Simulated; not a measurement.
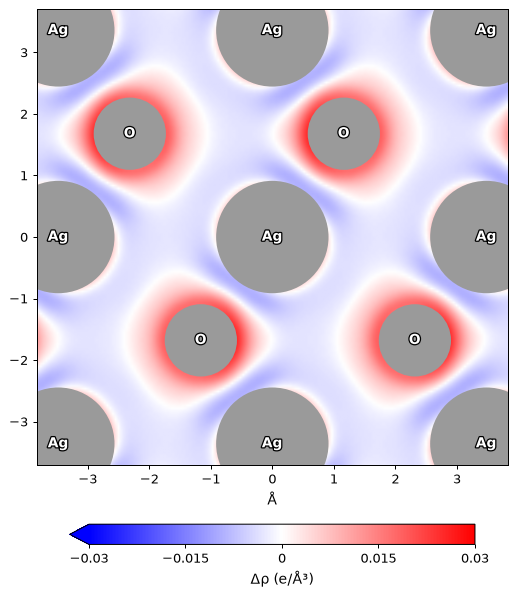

AgO: difference of two self-consistent densities at the same geometry, ρ(r2SCAN) − ρ(PBE), on the (101̄) plane of the conventional cell. Grey discs cover the cores, where the PAW densities can't be compared. Cores are masked to 0.9 Å (Ag) and 0.6 Å (O).

Space group C2/c; not relaxed (largest force 0.7 eV/Å). It comes out metallic at this level (no spin, no Hubbard term), which in such compounds can be an artefact.

Both runs: unnamed code, scalar-relativistic, plane waves and PAW, same cutoff, k-points and PAW files (made with PBE).

```cif
data_structure
_symmetry_space_group_name_H-M 'P 1'
_symmetry_Int_Tables_number 1
_cell_length_a 5.8520
_cell_length_b 3.4780
_cell_length_c 5.4950
_cell_angle_alpha 90.000
_cell_angle_beta 107.500
_cell_angle_gamma 90.000
_cell_volume 106.66
loop_
_atom_site_label
_atom_site_type_symbol
_atom_site_fract_x
_atom_site_fract_y
_atom_site_fract_z
_atom_site_occupancy
Ag1 Ag 0.25000 0.25000 0.00000 1
Ag2 Ag 0.75000 0.75000 0.00000 1
Ag3 Ag 0.25000 0.75000 0.50000 1
Ag4 Ag 0.75000 0.25000 0.50000 1
O1 O 0.00000 0.08400 0.25000 1
O2 O 0.50000 0.58400 0.25000 1
O3 O 0.00000 0.91600 0.75000 1
O4 O 0.50000 0.41600 0.75000 1
```

### How does the change of level move the electrons?

Against PBE, and outside the masked cores, the largest gain lies at the edge of the masked core of O, and the largest loss, 0.010 e/Å³, lies 1.0 Å from a silver nucleus and 1.1 Å from an oxygen one.
Bader charges are Ag +0.86 and O −0.86 e with PBE and Ag +0.91 and O −0.91 e with r2SCAN.
At this volume the pressure is 5 GPa with PBE and 0 GPa with r2SCAN.

Cost: of two timed runs behind this (inputs of 4 atoms), the shorter took 86 s of wall time and the longer 1.8 min, on one thread of Arm Neoverse N1. Launch command: `dft run input.yaml --threads 1 --pin off --max-ram 2560MiB --backend cpu --events-out ev --progress --plain --runs-dir out`. The hosts were shared with other jobs. The program was a development build.
